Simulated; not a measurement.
A periodic structure is given below.

```
Hf Si
1.0
     6.57827    0.00000    0.00000
     0.00000    6.57827    0.00000
     0.00000    0.00000    5.20731
Hf Si
8 4
Direct
  0.15745 0.34255 0.50000
  0.84255 0.34255 0.00000
  0.84255 0.65745 0.50000
  0.15745 0.65745 0.00000
  0.65745 0.84255 0.00000
  0.34255 0.84255 0.50000
  0.34255 0.15745 0.00000
  0.65745 0.15745 0.50000
  0.00000 0.00000 0.75000
  0.00000 0.00000 0.25000
  0.50000 0.50000 0.25000
  0.50000 0.50000 0.75000
```

Question: What crystal do these data define?

Answer: Formula: Hf₂Si. The symmetry is that of I4/mcm (No. 140), on a body-centred tetragonal lattice. The cell comprises 4 formula units: 8 Hf, 4 Si. Hf bonds to four Si and three Hf (2.80 Å to Si, 2.93 to 3.12 Å to Hf). Some metal-metal contacts may not be counted. The bonds build a three-dimensional framework.

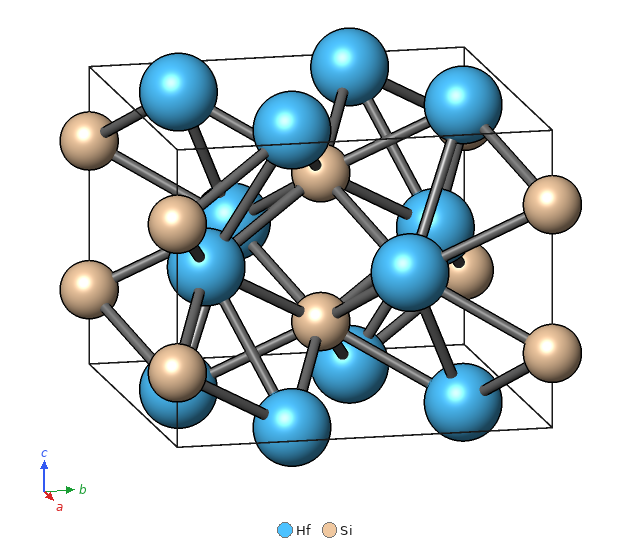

An orthographic ball-and-stick view of the structure, slightly off an axis. The wireframe shows the conventional unit cell.

Source of the structure: a structure listed in the Materials Project. Earlier steps of the study may have refined or changed the cell and positions. It was set up as input for a calculation with the program.

Time and hardware: the PBE phonon run behind this lasted 5.7 s of wall time on one thread of AMD EPYC 9R45 (Zen 5), with a peak memory of 0.4 GiB. Command: `dft run input.yaml --threads 1 --pin off --max-ram 2560MiB --backend cpu --events-out ev --progress --plain --runs-dir out`. The host was shared, and the program was a development build.
